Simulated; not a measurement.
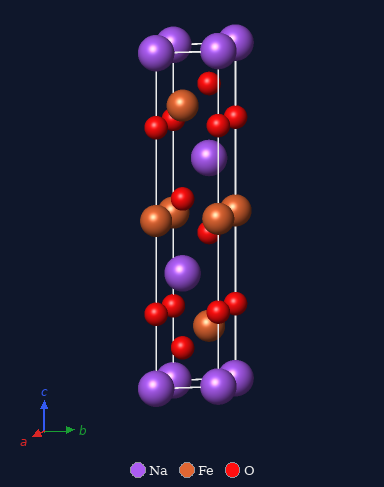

A spheres-only rendering, viewed slightly off an axis. The edges of the conventional unit cell are marked.

Size of the cell: a = 2.98 Å, b = 2.98 Å, c = 15.72 Å, α = 90.00°, β = 90.00°, γ = 120.00°.

### What is the chemical formula?

NaFeO$_{2}$. The cell holds 3 Na, 3 Fe, 6 O, counting shared atoms by their share.

### Give the crystal system and centring.

Rhombohedral (trigonal R) lattice; the crystal system is trigonal.

### Identify the space group.

R-3m (No. 166), with Na on 3a, Fe on 3b and O on 6c.

Origin of the cell: a structure as deposited in the Crystallography Open Database. The cell was then strained or its atoms displaced on purpose. An electronic-structure calculation with the program was run on it.

At this level of theory the run's own cell isn't at rest (force components up to 1.9 eV/Å), so its distances can differ from those at equilibrium, the more so the softer the solid.

The run behind this (4 atoms in its input) took 4.8 s of wall time on 2 threads of AMD EPYC 9R45 (Zen 5), with a peak memory of 0.51 GiB. The host was shared with other jobs. The program was a development build.
